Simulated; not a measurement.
A structure file:

```cif
data_structure
_symmetry_space_group_name_H-M 'I -4 m 2'
_symmetry_Int_Tables_number 119
_cell_length_a 4.3681
_cell_length_b 4.3681
_cell_length_c 7.0462
_cell_angle_alpha 90.000
_cell_angle_beta 90.000
_cell_angle_gamma 90.000
_cell_volume 134.44
loop_
_atom_site_label
_atom_site_type_symbol
_atom_site_symmetry_multiplicity
_atom_site_Wyckoff_symbol
_atom_site_fract_x
_atom_site_fract_y
_atom_site_fract_z
_atom_site_occupancy
Cd1 Cd 2 a 0.00000 0.00000 0.00000 1
Te1 Te 2 d 0.50000 0.00000 0.25000 1
```

**Describe what this structure looks like.**

Its composition is CdTe. It is body-centred tetragonal, space group I-4m2 (No. 119). Counting shared atoms by their share gives 2 Cd, 2 Te, or 4 atoms. The polyhedra are CdTe4 tetrahedra; they share corners. Each Cd has four Te in a distorted tetrahedral arrangement at 2.81 Å. Each Te has four Cd in a distorted tetrahedral arrangement at 2.81 Å. The bonds build a three-dimensional framework.

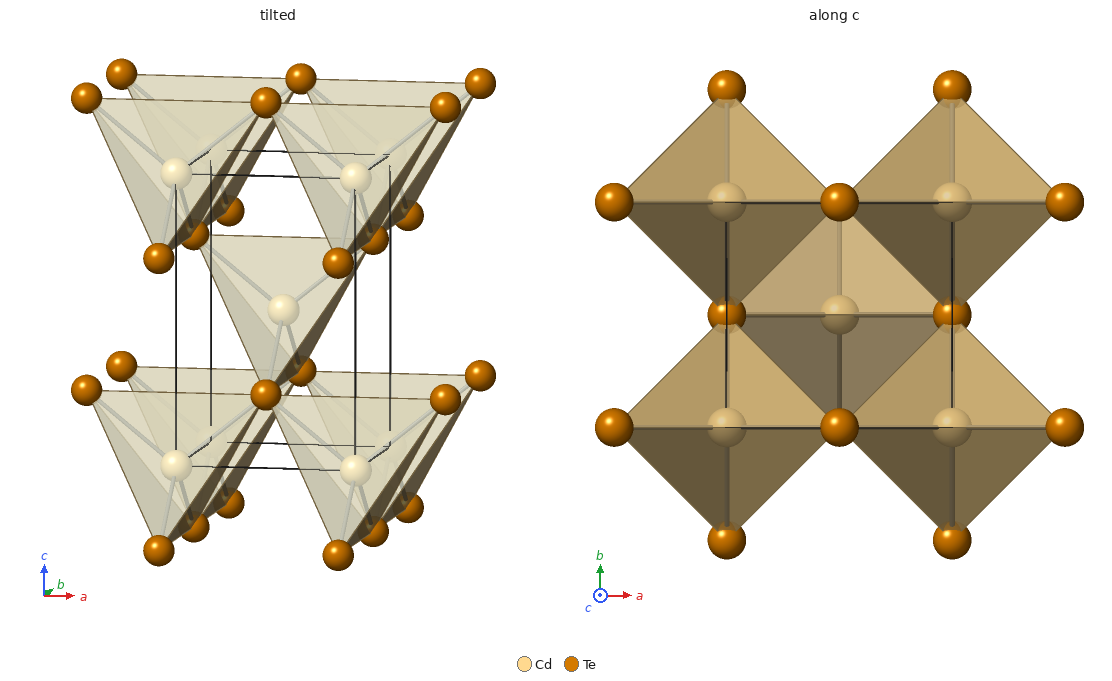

Structure drawing (polyhedral), viewed slightly off an axis and along the c axis. The lines enclose the conventional unit cell; boundary atoms appear with their images. Some neighbours outside the box are added.

Provenance: a structure based on an entry of the Crystallography Open Database. The cell was then strained or its atoms displaced on purpose. A calculation with the program used it as input.

Run time: the PBE single point behind this (2 atoms in its input) took 0.95 s (wall time) on 4 threads of Intel Xeon 6975P-C (Granite Rapids), with a peak memory of 0.45 GiB. Command: `dft run input.yaml --threads 4 --pin off --max-ram 4608MiB --backend cpu --events-out ev --progress --plain --runs-dir out`. The host was shared with other jobs. The program was a development build.
